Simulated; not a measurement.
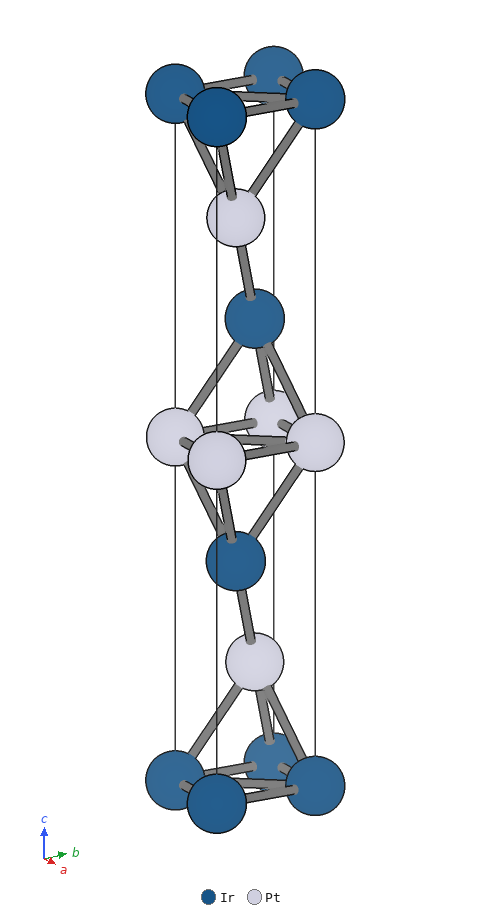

The image is a ball-and-stick drawing of a crystal, viewed slightly off an axis. The conventional unit cell is outlined; an atom on or near a face, edge or corner is repeated at each equivalent position. Cell: a = 2.78 Å, b = 2.78 Å, c = 13.49 Å, α = 90.00°, β = 90.00°, γ = 120.00°.

Origin of the cell: a structure listed in the Materials Project. Earlier steps of the study may have refined or changed the cell and positions. The program was used for an electronic-structure calculation on it.

Q: Describe the arrangement of the atoms.

A: The solid is IrPt. Its lattice is rhombohedral (trigonal R), its space group R-3m (No. 166). With Z = 3, the cell contains 3 Ir, 3 Pt. The Ir atoms are each bonded to six Ir and six Pt in a cuboctahedral arrangement (about 2.8 Å to Ir, 2.8 Å to Pt). Each Pt has six Ir and six Pt in a cuboctahedral arrangement (about 2.8 Å to Ir, 2.8 Å to Pt). The bonds build a three-dimensional framework.

The calculation: unnamed code, DFT LDA, scalar-relativistic, plane waves, PAW, with wavefunction cutoff 420 eV, k-points about 0.11 Å⁻¹ apart, Gaussian smearing of 0.1 eV, no spin polarisation.

Q: Predict the gap.

A: No gap: in this calculation bands cross the Fermi level.

Q: State the Bader charges by element.

A: Ir +0.06 e; Pt -0.06 e.

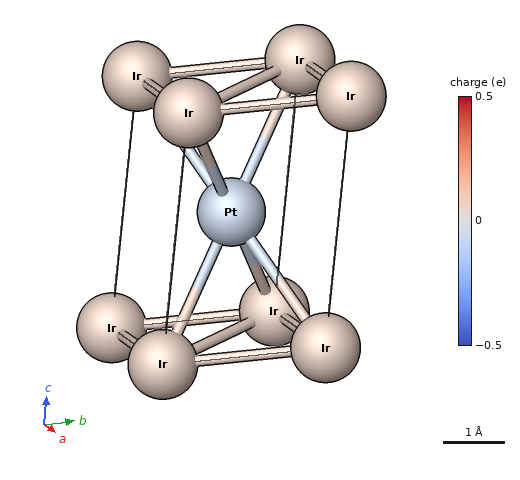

The atoms coloured by those charges. The run's cell of 2 atoms is drawn in a reduced setting, so axes and origin can differ from the first picture.

Q: Is this an equilibrium geometry for the method given?

A: No. All forces vanish to within 0.01 eV/Å. The pressure is -16.0 GPa, so the cell would contract.

The LDA single point behind this (2 atoms in its input) took 57 s of wall time on one thread of AMD EPYC 9R45 (Zen 5), with a peak memory of 1.3 GiB. Launch command: `dft run input.yaml --threads 1 --pin off --max-ram 2560MiB --backend cpu --events-out ev --progress --plain --runs-dir out`. The host was shared, and the program was a development build.
